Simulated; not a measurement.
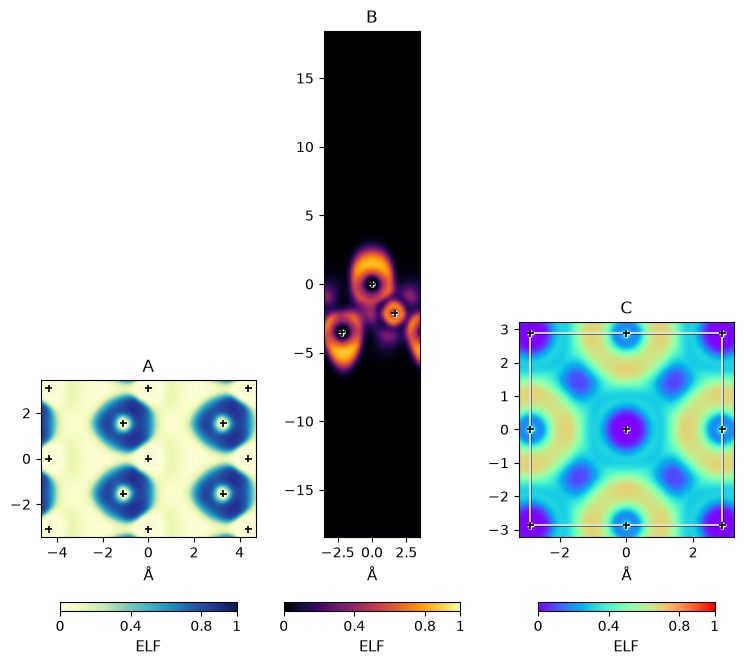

The electron localisation function of 3 systems, each on a plane through atoms (crosses mark nuclei in the plane).

These are results of DFT r2SCAN, scalar-relativistic, plane waves, PAW, not measurements.

System 1: SnAs, the (100) plane of the conventional cell. Space group Fm-3m; computed without spin polarisation.

```
Sn As
1.0
     5.74852    0.00000    0.00000
     0.00000    5.74852    0.00000
     0.00000    0.00000    5.74852
Sn As
4 4
Direct
  0.00000 0.00000 0.00000
  0.50000 0.50000 0.00000
  0.50000 0.00000 0.50000
  0.00000 0.50000 0.50000
  0.50000 0.00000 0.00000
  0.00000 0.50000 0.00000
  0.00000 0.00000 0.50000
  0.50000 0.50000 0.50000
```

System 2: Te2Mo, the (010) plane of the conventional cell. Space group P2₁/m; a structure from a database of computed crystals, not necessarily the ambient phase; computed without spin polarisation.

```
Te Mo
1.0
     6.34466    0.00000   -0.00014
     0.00000    3.48491    0.00000
    -0.08632    0.00000   36.17718
Te Mo
4 2
Direct
  0.07869 0.75000 0.44334
  0.92131 0.25000 0.55666
  0.57083 0.25000 0.45934
  0.42917 0.75000 0.54066
  0.81951 0.75000 0.50270
  0.18049 0.25000 0.49730
```

System 3: AlN, the (110) plane of the conventional cell. Space group F-43m; a structure from a database of computed crystals, not necessarily the ambient phase.

```yaml
crystal:
  lattice:
    - [4.36799, 0.00000, 0.00000]
    - [0.00000, 0.00000, -4.36799]
    - [0.00000, 4.36799, 0.00000]
  atoms:
    - { symbol: Al, position: [0.50000, 0.50000, 0.00000] }
    - { symbol: Al, position: [0.00000, 0.50000, 0.50000] }
    - { symbol: Al, position: [0.00000, 0.00000, 0.00000] }
    - { symbol: Al, position: [0.50000, 0.00000, 0.50000] }
    - { symbol: N, position: [0.75000, 0.75000, 0.25000] }
    - { symbol: N, position: [0.25000, 0.75000, 0.75000] }
    - { symbol: N, position: [0.25000, 0.25000, 0.25000] }
    - { symbol: N, position: [0.75000, 0.25000, 0.75000] }
```

Question: Which map belongs to which system?

Answer: Panel A is system 3, AlN: the plane holds Al and N. Al–N (1.89 Å): the ELF peaks at about 0.90 between the atoms (a polar covalent bond). Panel B is system 2, Te2Mo: the plane holds Te and Mo. Te–Mo (2.71 Å): the ELF is about 0.45 at the midpoint. Panel C is system 1, SnAs: the plane holds Sn and As. Sn–As (2.87 Å): the ELF is about 0.55 at the midpoint.

Wall time of the runs: r2SCAN cell relaxation (2 atoms), 8.2 s on 4 threads; r2SCAN single point (2 runs, 2 to 6 atoms), 6.4 s to 5.1 min each on 1 to 2 threads. They ran on various Arm Neoverse and Intel Xeon processors. Launch command of the longest: `dft run input.yaml --threads 2 --pin off --max-ram 5120MiB --backend cpu --events-out ev --progress --plain --runs-dir out`. The times give a sense of scale, and aren't a controlled comparison. The hosts were shared, so the times are rough. The program was a development build.
